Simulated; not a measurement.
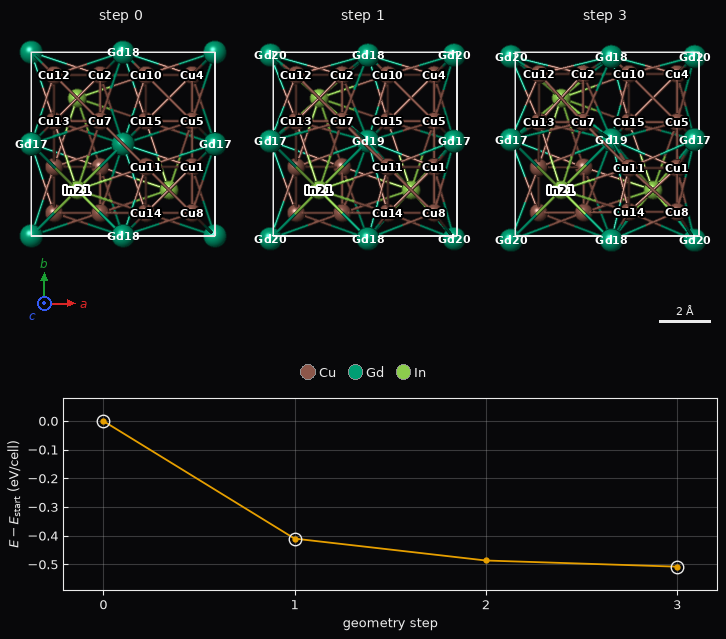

Frames of a relaxation of a defect cell of composition Gd4In3Cu16, marked on the history of the run. Style: ball-and-stick. Shown: the cell of the calculation (origin shifted), along the c axis.

These are results of DFT PBE, scalar-relativistic, plane waves, PAW, not measurements. (plane-wave cutoff 420 eV; k-point mesh 3 × 3 × 3; occupations gaussian; smearing width 0.05 eV; collinear spin; atoms relaxed in a fixed cell; force threshold 0.03 eV/Å; at most 40 steps)

Describe the path.

The largest moves, 0.30 Å, are those of Gd atoms. Largest moves by element: Gd 0.30 Å, Cu 0.07 Å. In stays in place. The cell doesn't change. Some distances before and after: Cu–Gd 3.022 → 3.280 Å, Cu–Cu 2.587 → 2.705 Å, Gd–In 3.155 → 3.266 Å, Cu–Gd 3.022 → 2.922 Å. The energy falls by 0.508 eV per cell of the calculation in 3 geometry steps. Largest force component: 0.49 eV/Å at the start, 0.02 eV/Å at the end. From step 0 to 1: Gd atoms move most (0.20 Å), energy −0.410 eV per cell of the calculation. From step 1 to 3: Gd atoms move most (0.10 Å), energy −97.8 meV per cell of the calculation.

Limits of the set-up: the periodic images lie only 7.3 Å apart, so the values are limited by the cell's size.

Timing: the PBE relaxation behind this (23 atoms in its input) took 2.2 min of wall time on 8 threads of Arm Neoverse V2, with a peak memory of 3.5 GiB. The command was `dft run input.yaml --threads 8 --pin off --max-ram 14336MiB --backend cpu --events-out ev --progress --plain --runs-dir out`. The host was shared, and the program was a development build.
